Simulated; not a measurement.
# Geometry relaxation of SiO2 (part 1 of 2)

The run: geometry relaxation of SiO2 (P6₃22, 12 atoms in the cell). Method and program: DFT r2SCAN, scalar-relativistic, plane waves, PAW, no spin polarisation.

The structure derives from a Materials Project entry. It belongs to a series of runs on one base structure; here: volume × 0.88, shape and atoms relaxed.

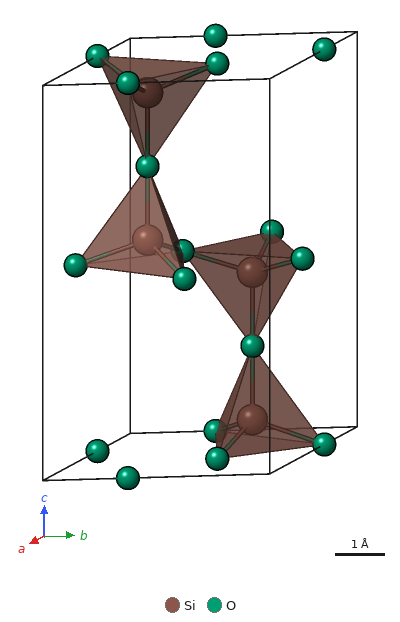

Figure 1. The structure as given in the input (polyhedral view of the cell of the calculation, seen slightly off an axis; polyhedra are completed across the faces of the cell). An atom can appear more than once, as a periodic image.

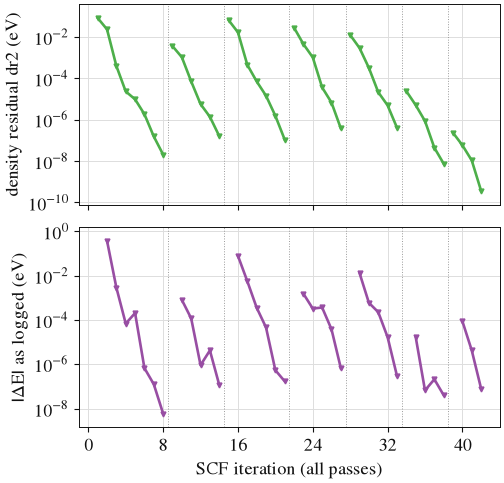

Figure 2. Convergence of the self-consistent field: density residual dr2 and size of the energy change against the SCF iteration. The dotted lines part the SCF passes of the relaxation: geometry steps, rejected trials and re-solves on a re-selected basis. The 7 passes take 4 to 8 iterations each, 42 in all.

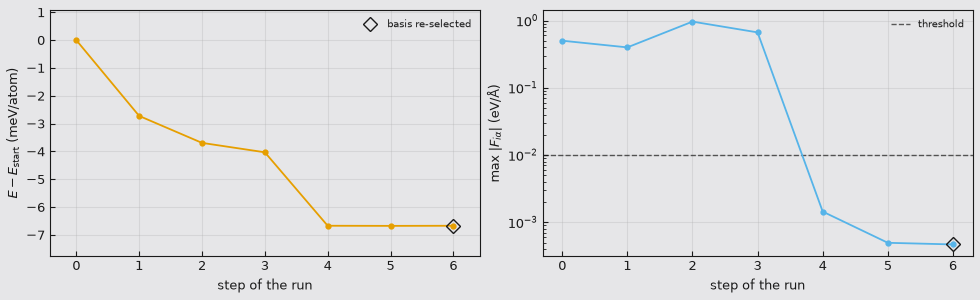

Figure 3. Progress of the relaxation, step by step (the first geometry is step 0 here and step 1 in the log).

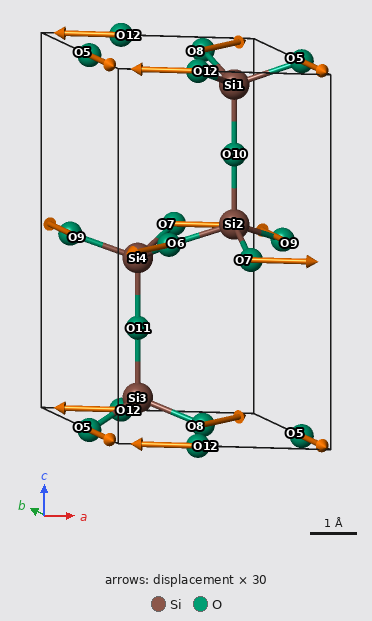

Figure 4. The starting structure with the displacements (without the part carried along by the change of the cell) as orange arrows, magnified 30 times (ball-and-stick view of the cell of the calculation, seen slightly off an axis). The largest moves relative to the cell, 0.051 Å, are those of O5, O6, O7, O8, O9 and O12. By element the largest moves are O 0.051 Å, Si 0.002 Å. The drawn cell changes at constant volume: a = b 4.761 → 4.739 Å (−0.4 %), c 8.434 → 8.511 Å (+0.9 %). Among the contacts that change: Si1–O12 1.589 → 1.605 Å, Si1–O10 1.573 → 1.586 Å. Among the angles that change: Si2–O9–Si4 136.3° → 133.0°. The space group stays P6_322 (No. 182). After 5 geometry steps the energy has fallen by 6.7 meV per atom. Largest force component: 0.5 eV/Å at the start, 0.00047 eV/Å at the end. Pressure: 10.82 GPa at the start and 6.20 GPa at the end. A last SCF at the same geometry on a re-selected plane-wave basis shifts the energy by +0.0 meV per atom. (Atoms are counted from 1 in the order of the input.)

The input that produced these results follows, with the program's output.

### Input file
```yaml
crystal:
  lattice:
    - [4.7607278101, 0.0, 0.0]
    - [-2.3803639051, 4.122911224, 0.0]
    - [0.0, 0.0, 8.4343520134]
  atoms:
    - { symbol: Si, position: [0.6666666667, 0.3333333333, 0.9364916721] }
    - { symbol: Si, position: [0.6666666667, 0.3333333333, 0.5635083279] }
    - { symbol: Si, position: [0.3333333333, 0.6666666667, 0.0635083279] }
    - { symbol: Si, position: [0.3333333333, 0.6666666667, 0.4364916721] }
    - { symbol: O, position: [0.0, 0.3756391413, 0.0] }
    - { symbol: O, position: [0.3756391413, 0.3756391413, 0.5] }
    - { symbol: O, position: [0.6243608587, 0.0, 0.5] }
    - { symbol: O, position: [0.6243608587, 0.6243608587, 0.0] }
    - { symbol: O, position: [0.0, 0.6243608587, 0.5] }
    - { symbol: O, position: [0.6666666667, 0.3333333333, 0.75] }
    - { symbol: O, position: [0.3333333333, 0.6666666667, 0.25] }
    - { symbol: O, position: [0.3756391413, 0.0, 0.0] }
basis:
  ecutwfc: 500
kpoints:
  mp_grid: { grid: [6, 6, 4] }
hamiltonian:
  xc: r2scan
scf:
  occupations: { method: gaussian, width: 0.02 }
output:
  forces: true
  stress: true
  eigenvalues: true
relax:
  adjacent_minimum: "off"
  f_tol: 0.01
  max_steps: 30
  cell: { stress_tol: 0.1, fix: [volume] }
```

Launched with:
```bash
dft run input.yaml --threads 2 --pin off --max-ram 5120MiB --backend cpu --events-out ev --progress --plain --runs-dir out
```

### What the program printed
```
Engine: dft, aarch64-unknown-linux-gnu
Pseudopotentials: kind: paw
Pseudopotential: Si, paw, valence charge 4, recommended cutoff 500 eV (meta_gga), Si.paw
Pseudopotential: O, paw, valence charge 6, recommended cutoff 500 eV (meta_gga), O.paw
Functional definition: r2SCAN
  parameter k0 = 0.174
  parameter k1 = 0.065
  parameter a1 = 4.9479
  exchange = r2scan_x(k0 = k0, k1 = k1, a1 = a1)
  correlation = r2scan_c
Crystal: 12 atoms, lattice volume = 165.550 Å³
Basis set: ecut = 500 eV, 4213 PW (Γ), exchange–correlation on 144×144×256 points (64 copies of the dense FFT grid, shifted against one another)
Bands: 44, of which v1, the nominal top of the filled ones, is band 32 counted from 1 (31 counted from 0)
Symmetry: 12 space group operations
Space group: P6322 (ITA 182), of the structure as read, at distance tolerance 5.5e-5 Å
k-points: 21 of 144 (time reversal used)
Non-local potential: Si, projectors of the file, l = 0: 2, l = 1: 2, l = 2: 2
Non-local potential: O, projectors of the file, l = 0: 2, l = 1: 2, l = 2: 1
PAW form: soft (Blöchl's): semilocal exchange-correlation on the pseudo side does not see the compensation charge
PAW frozen core: Si, regenerated for the run's functional (the file was generated under x = pbe(κ = 0.804, μ = 0.2195149727645171), c = pbe(β = 0.06672455060314922))
PAW frozen core: O, regenerated for the run's functional (the file was generated under x = pbe(κ = 0.804, μ = 0.2195149727645171), c = pbe(β = 0.06672455060314922))
PAW one-centre angular grid: Si, 302 points (default); XC on 160 Gauss nodes
PAW one-centre angular grid: O, 302 points (default); XC on 160 Gauss nodes
Initial density: superposition of atomic densities (neutral atoms: chi_scale 0, normalization atom), corrected by the library's trained network
Initial wavefunctions: pseudopotential atomic-orbital guess
Functional: x = r2scan, c = r2scan; τ floored in thin density (d = 2e-4 eV/Å³)
SCF iter   1: F=—  HF=-7119.413770 eV  |F-HF|=—  |Δ(HF+E_count)|=         —  Δρ=7.07e-3  dr2=8.13e-2  dr2_τ=1.22e0  ethr=1.77e-3  ⟨swp⟩=7.5  Hψ=4716  notcnv=0  defer=17
preconditioner: auto → Resta (q_TF=auto, 2.329 Å⁻¹)  ε∞=2.6  [insulator: Δε(μ)=6.469 eV  Ē_g=18.354 eV  σ=0.020 eV  W_gap=1.00  n_scr=36 (ndim 8)  ℏωp=23.1 eV  f_vac=0.228  D(μ)=0.00/eV (n_scr^D=0)  ε∞_Penn≈2.6]
SCF iter   2: F=—  HF=-7119.785306 eV  |F-HF|=—  |Δ(HF+E_count)|=   3.72e-1  Δρ=4.60e-3  dr2=2.30e-2  dr2_τ=1.85e-3  ethr=1.27e-4  ⟨swp⟩=3.4  Hψ=2079  notcnv=0  defer=106
SCF iter   3: F=—  HF=-7119.782436 eV  |F-HF|=—  |Δ(HF+E_count)|=   2.87e-3  Δρ=5.19e-4  dr2=3.90e-4  dr2_τ=1.87e-4  ethr=3.60e-5  ⟨swp⟩=2.0  Hψ=1468  notcnv=0  defer=106
SCF iter   4: F=—  HF=-7119.782504 eV  |F-HF|=—  |Δ(HF+E_count)|=   6.83e-5  Δρ=1.76e-4  dr2=2.30e-5  dr2_τ=3.16e-6  ethr=6.10e-7  ⟨swp⟩=2.0  Hψ=1456  notcnv=0  defer=106
SCF iter   5: F=—  HF=-7119.782708 eV  |F-HF|=—  |Δ(HF+E_count)|=   2.04e-4  Δρ=8.59e-5  dr2=9.60e-6  dr2_τ=9.58e-7  ethr=3.59e-8  ⟨swp⟩=2.0  Hψ=1485  notcnv=0  defer=106
SCF iter   6: F=—  HF=-7119.782707 eV  |F-HF|=—  |Δ(HF+E_count)|=   6.70e-7  Δρ=3.42e-5  dr2=1.83e-6  dr2_τ=4.53e-8  ethr=1.50e-8  ⟨swp⟩=2.0  Hψ=1248  notcnv=0  defer=106
SCF iter   7: F=—  HF=-7119.782708 eV  |F-HF|=—  |Δ(HF+E_count)|=   1.26e-7  Δρ=1.02e-5  dr2=1.54e-7  dr2_τ=1.09e-8  ethr=2.86e-9  ⟨swp⟩=2.0  Hψ=1485  notcnv=0  defer=106
SCF iter   8: F=-7119.782708 eV  HF=-7119.782708 eV  |F-HF|=2.35e-9  |Δ(HF+E_count)|=   5.94e-9  Δρ=3.55e-6  dr2=2.05e-8  dr2_τ=3.14e-10  ethr=1.56e-10  ⟨swp⟩=12.7  Hψ=4542  notcnv=0
SCF 1 converged in 8 iterations: F = -7119.782708 eV  dr2 = 2.05e-8
  greatest PAW one-centre occupation: 0.874 electrons in one spin orbital (limit 2), on the O atom at site 11 (counted from 0), in its partial waves of l = 0
relax step   1: F+E_penalty+E_count = -7119.78270759 eV  Δ(F+E_penalty+E_count) = +0.000e0 eV  max|allowed force component| = 5.013e-1 eV/Å  Δτ_max = 0.0000 Å  P = +10.821 GPa  Ω = 165.550 Å³  fix = [volume]  reactions: volume +10.821 GPa  (8 SCF iters, dr2 threshold 1.00e-7 eV, accepted)
Basis set: ecut = 500 eV, 4225 PW (Γ), exchange–correlation on 144×144×256 points (64 copies of the dense FFT grid, shifted against one another)
Initial density: handed on by an earlier stage of this run
Initial wavefunctions: those handed on with the density
iter 1 solved again at ethr=4.80e-6 eV; its pass at ethr=3.10e-3 eV (dr2=3.07e-3 eV) is discarded
SCF iter   1: F=—  HF=-7119.816297 eV  |F-HF|=—  |Δ(HF+E_count)|=         —  Δρ=1.69e-3  dr2=3.56e-3  dr2_τ=3.99e-2  ethr=4.80e-6  ⟨swp⟩=3.4  Hψ=4123  notcnv=0
preconditioner: auto → Resta (q_TF=auto, 2.329 Å⁻¹)  ε∞=2.6  [insulator: Δε(μ)=6.389 eV  Ē_g=18.226 eV  σ=0.020 eV  W_gap=1.00  n_scr=36 (ndim 8)  ℏωp=23.1 eV  f_vac=0.227  D(μ)=0.00/eV (n_scr^D=0)  ε∞_Penn≈2.6]
SCF iter   2: F=—  HF=-7119.815493 eV  |F-HF|=—  |Δ(HF+E_count)|=   8.04e-4  Δρ=8.71e-4  dr2=1.04e-3  dr2_τ=4.22e-5  ethr=4.80e-6  ⟨swp⟩=2.0  Hψ=1794  notcnv=0
SCF iter   3: F=—  HF=-7119.815376 eV  |F-HF|=—  |Δ(HF+E_count)|=   1.17e-4  Δρ=2.66e-4  dr2=7.01e-5  dr2_τ=1.87e-5  ethr=1.62e-6  ⟨swp⟩=2.0  Hψ=1433  notcnv=0
SCF iter   4: F=—  HF=-7119.815375 eV  |F-HF|=—  |Δ(HF+E_count)|=   9.14e-7  Δρ=8.49e-5  dr2=5.65e-6  dr2_τ=6.87e-7  ethr=1.10e-7  ⟨swp⟩=2.0  Hψ=1528  notcnv=0
SCF iter   5: F=—  HF=-7119.815380 eV  |F-HF|=—  |Δ(HF+E_count)|=   4.20e-6  Δρ=2.83e-5  dr2=1.37e-6  dr2_τ=1.57e-7  ethr=1.87e-9  ⟨swp⟩=8.9  Hψ=5073  notcnv=0
SCF iter   6: F=-7119.815379 eV  HF=-7119.815379 eV  |F-HF|=1.42e-8  |Δ(HF+E_count)|=   1.17e-7  Δρ=1.03e-5  dr2=1.61e-7  dr2_τ=1.65e-8  ethr=1.87e-9  ⟨swp⟩=5.1  Hψ=3581  notcnv=0
SCF 2 converged in 6 iterations: F = -7119.815379 eV  dr2 = 1.61e-7
  greatest PAW one-centre occupation: 0.873 electrons in one spin orbital (limit 2), on the O atom at site 11 (counted from 0), in its partial waves of l = 0
relax step   2: F+E_penalty+E_count = -7119.81537939 eV  Δ(F+E_penalty+E_count) = -3.267e-2 eV  max|allowed force component| = 3.986e-1 eV/Å  Δτ_max = 0.0119 Å  P = +9.726 GPa  Ω = 165.550 Å³  energy of the carried Pulay correction = -3.154e-17 eV  fix = [volume]  reactions: volume +9.726 GPa  (6 SCF iters, dr2 threshold 1.20e-6 eV, accepted)
iter 1 solved again at ethr=9.66e-5 eV; its pass at ethr=3.10e-3 eV (dr2=6.18e-2 eV) is discarded
SCF iter   1: F=—  HF=-7119.909935 eV  |F-HF|=—  |Δ(HF+E_count)|=         —  Δρ=7.23e-3  dr2=6.40e-2  dr2_τ=6.12e-1  ethr=9.66e-5  ⟨swp⟩=3.3  Hψ=4161  notcnv=0
preconditioner: auto → Resta (q_TF=auto, 2.329 Å⁻¹)  ε∞=2.6  [insulator: Δε(μ)=6.269 eV  Ē_g=18.007 eV  σ=0.020 eV  W_gap=1.00  n_scr=36 (ndim 8)  ℏωp=23.1 eV  f_vac=0.222  D(μ)=0.00/eV (n_scr^D=0)  ε∞_Penn≈2.6]
SCF iter   2: F=—  HF=-7119.832180 eV  |F-HF|=—  |Δ(HF+E_count)|=   7.78e-2  Δρ=3.45e-3  dr2=1.65e-2  dr2_τ=6.33e-4  ethr=9.66e-5  ⟨swp⟩=3.4  Hψ=2015  notcnv=0
SCF iter   3: F=—  HF=-7119.826600 eV  |F-HF|=—  |Δ(HF+E_count)|=   5.58e-3  Δρ=7.32e-4  dr2=4.45e-4  dr2_τ=1.50e-4  ethr=2.57e-5  ⟨swp⟩=3.0  Hψ=1836  notcnv=0
SCF iter   4: F=—  HF=-7119.826958 eV  |F-HF|=—  |Δ(HF+E_count)|=   3.58e-4  Δρ=2.69e-4  dr2=7.05e-5  dr2_τ=6.69e-6  ethr=6.95e-7  ⟨swp⟩=2.0  Hψ=1482  notcnv=0
SCF iter   5: F=—  HF=-7119.827004 eV  |F-HF|=—  |Δ(HF+E_count)|=   4.60e-5  Δρ=1.05e-4  dr2=1.43e-5  dr2_τ=1.85e-6  ethr=1.10e-7  ⟨swp⟩=2.0  Hψ=1417  notcnv=0
SCF iter   6: F=—  HF=-7119.827003 eV  |F-HF|=—  |Δ(HF+E_count)|=   5.39e-7  Δρ=3.27e-5  dr2=1.53e-6  dr2_τ=1.51e-7  ethr=2.24e-8  ⟨swp⟩=2.0  Hψ=1498  notcnv=0
SCF iter   7: F=-7119.827004 eV  HF=-7119.827004 eV  |F-HF|=1.33e-7  |Δ(HF+E_count)|=   1.70e-7  Δρ=9.87e-6  dr2=1.08e-7  dr2_τ=1.74e-8  ethr=1.87e-9  ⟨swp⟩=6.8  Hψ=4173  notcnv=0
SCF 3 converged in 7 iterations: F = -7119.827004 eV  dr2 = 1.08e-7
  greatest PAW one-centre occupation: 0.872 electrons in one spin orbital (limit 2), on the O atom at site 10 (counted from 0), in its partial waves of l = 0
relax step   3: F+E_penalty+E_count = -7119.82700378 eV  Δ(F+E_penalty+E_count) = -1.162e-2 eV  max|allowed force component| = 9.636e-1 eV/Å  Δτ_max = 0.0465 Å  P = +5.678 GPa  Ω = 165.550 Å³  fix = [volume]  reactions: volume +5.678 GPa  (7 SCF iters, dr2 threshold 1.20e-6 eV, accepted)
Basis set: ecut = 500 eV, 4237 PW (Γ), exchange–correlation on 144×144×256 points (64 copies of the dense FFT grid, shifted against one another)
iter 1 solved again at ethr=4.53e-5 eV; its pass at ethr=3.10e-3 eV (dr2=2.90e-2 eV) is discarded
SCF iter   1: F=—  HF=-7119.829469 eV  |F-HF|=—  |Δ(HF+E_count)|=         —  Δρ=5.44e-3  dr2=2.76e-2  dr2_τ=4.72e-2  ethr=4.53e-5  ⟨swp⟩=3.4  Hψ=4533  notcnv=0
preconditioner: auto → Resta (q_TF=auto, 2.329 Å⁻¹)  ε∞=2.6  [insulator: Δε(μ)=6.265 eV  Ē_g=17.983 eV  σ=0.020 eV  W_gap=1.00  n_scr=36 (ndim 8)  ℏωp=23.1 eV  f_vac=0.222  D(μ)=0.00/eV (n_scr^D=0)  ε∞_Penn≈2.6]
SCF iter   2: F=—  HF=-7119.830987 eV  |F-HF|=—  |Δ(HF+E_count)|=   1.52e-3  Δρ=2.08e-3  dr2=4.44e-3  dr2_τ=5.43e-4  ethr=4.31e-5  ⟨swp⟩=3.0  Hψ=1989  notcnv=0
SCF iter   3: F=—  HF=-7119.830662 eV  |F-HF|=—  |Δ(HF+E_count)|=   3.25e-4  Δρ=8.93e-4  dr2=1.02e-3  dr2_τ=9.62e-5  ethr=6.93e-6  ⟨swp⟩=1.3  Hψ=932  notcnv=0
SCF iter   4: F=—  HF=-7119.831026 eV  |F-HF|=—  |Δ(HF+E_count)|=   3.64e-4  Δρ=1.89e-4  dr2=3.61e-5  dr2_τ=2.30e-6  ethr=1.60e-6  ⟨swp⟩=2.0  Hψ=1668  notcnv=0
SCF iter   5: F=—  HF=-7119.831064 eV  |F-HF|=—  |Δ(HF+E_count)|=   3.81e-5  Δρ=7.52e-5  dr2=6.72e-6  dr2_τ=1.06e-6  ethr=5.64e-8  ⟨swp⟩=2.0  Hψ=1544  notcnv=0
SCF iter   6: F=-7119.831065 eV  HF=-7119.831065 eV  |F-HF|=4.02e-7  |Δ(HF+E_count)|=   6.70e-7  Δρ=1.92e-5  dr2=3.78e-7  dr2_τ=3.87e-8  ethr=1.87e-9  ⟨swp⟩=5.2  Hψ=4799  notcnv=0
SCF 4 converged in 6 iterations: F = -7119.831065 eV  dr2 = 3.78e-7
  greatest PAW one-centre occupation: 0.873 electrons in one spin orbital (limit 2), on the O atom at site 8 (counted from 0), in its partial waves of l = 0
relax step   4: F+E_penalty+E_count = -7119.83106520 eV  Δ(F+E_penalty+E_count) = -4.061e-3 eV  max|allowed force component| = 6.661e-1 eV/Å  Δτ_max = 0.0120 Å  P = +4.487 GPa  Ω = 165.550 Å³  energy of the carried Pulay correction = +2.102e-17 eV  fix = [volume]  reactions: volume +4.487 GPa  (6 SCF iters, dr2 threshold 1.20e-6 eV, accepted)
iter 1 solved again at ethr=1.96e-5 eV; its pass at ethr=3.10e-3 eV (dr2=1.26e-2 eV) is discarded
SCF iter   1: F=—  HF=-7119.850095 eV  |F-HF|=—  |Δ(HF+E_count)|=         —  Δρ=3.40e-3  dr2=1.23e-2  dr2_τ=9.28e-2  ethr=1.96e-5  ⟨swp⟩=3.6  Hψ=4527  notcnv=0
preconditioner: auto → Resta (q_TF=auto, 2.329 Å⁻¹)  ε∞=2.6  [insulator: Δε(μ)=6.344 eV  Ē_g=18.080 eV  σ=0.020 eV  W_gap=1.00  n_scr=36 (ndim 8)  ℏωp=23.1 eV  f_vac=0.222  D(μ)=0.00/eV (n_scr^D=0)  ε∞_Penn≈2.6]
SCF iter   2: F=—  HF=-7119.863098 eV  |F-HF|=—  |Δ(HF+E_count)|=   1.30e-2  Δρ=1.57e-3  dr2=2.89e-3  dr2_τ=2.01e-4  ethr=1.92e-5  ⟨swp⟩=2.7  Hψ=1829  notcnv=0
SCF iter   3: F=—  HF=-7119.862505 eV  |F-HF|=—  |Δ(HF+E_count)|=   5.93e-4  Δρ=5.32e-4  dr2=3.16e-4  dr2_τ=7.03e-5  ethr=4.52e-6  ⟨swp⟩=2.9  Hψ=1735  notcnv=0
SCF iter   4: F=—  HF=-7119.862730 eV  |F-HF|=—  |Δ(HF+E_count)|=   2.25e-4  Δρ=1.39e-4  dr2=2.12e-5  dr2_τ=1.21e-6  ethr=4.93e-7  ⟨swp⟩=2.0  Hψ=1547  notcnv=0
SCF iter   5: F=—  HF=-7119.862747 eV  |F-HF|=—  |Δ(HF+E_count)|=   1.68e-5  Δρ=6.33e-5  dr2=4.91e-6  dr2_τ=6.77e-7  ethr=3.32e-8  ⟨swp⟩=2.0  Hψ=1422  notcnv=0
SCF iter   6: F=-7119.862747 eV  HF=-7119.862747 eV  |F-HF|=3.21e-7  |Δ(HF+E_count)|=   3.03e-7  Δρ=1.92e-5  dr2=4.11e-7  dr2_τ=4.05e-8  ethr=1.87e-9  ⟨swp⟩=8.3  Hψ=4555  notcnv=0
SCF 5 converged in 6 iterations: F = -7119.862747 eV  dr2 = 4.11e-7
relax step   5: F+E_penalty+E_count = -7119.86274704 eV  Δ(F+E_penalty+E_count) = -3.168e-2 eV  max|allowed force component| = 1.441e-3 eV/Å  Δτ_max = 0.0182 Å  P = +6.145 GPa  Ω = 165.550 Å³  energy of the carried Pulay correction = +4.205e-17 eV  fix = [volume]  reactions: volume +6.145 GPa  (6 SCF iters, dr2 threshold 1.20e-6 eV, accepted)
iter 1 solved again at ethr=2.47e-8 eV; its pass at ethr=3.10e-3 eV (dr2=1.58e-5 eV) is discarded
```

The r2SCAN fixed-volume relaxation behind this (12 atoms in its input) took 1.7 min on 2 threads of Arm Neoverse V1, with a peak memory of 0.74 GiB. The host was shared, and the program was a development build.
